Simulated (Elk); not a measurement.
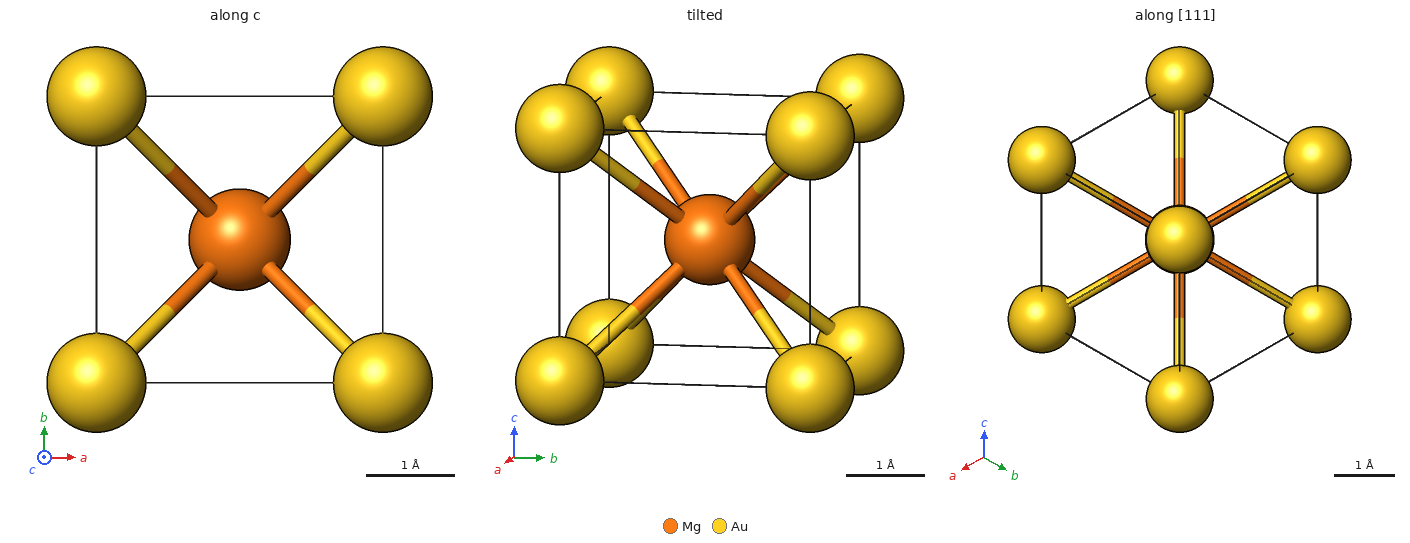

The figure gives a ball-and-stick picture of the atoms, viewed along the c axis, slightly off an axis and along [111]. Atoms at the boundary of the conventional unit cell (the box) are drawn once for each face, edge or corner they touch.

Bond cut-offs: Au–Mg up to 3.18 Å (cut-off distances).

Read off the composition.

Answer. MgAu. The cell holds 1 Mg, 1 Au, counting shared atoms by their share.

What structure family is shown?

Answer. Caesium chloride (CsCl, B2) type.

Describe the environment of the Mg atoms.

Answer. Each Mg has eight Au in a cubic arrangement at about 2.8 Å.

Describe the connectivity.

Answer. The bonds build a three-dimensional framework.

It derives from a structure listed in the Materials Project. Earlier steps of the study may have refined or changed the cell and positions. It was run through Elk as a DFT input.

Run time: the Elk run behind this (2 atoms in its input) took 49 s of wall time on one thread (processor not recorded).
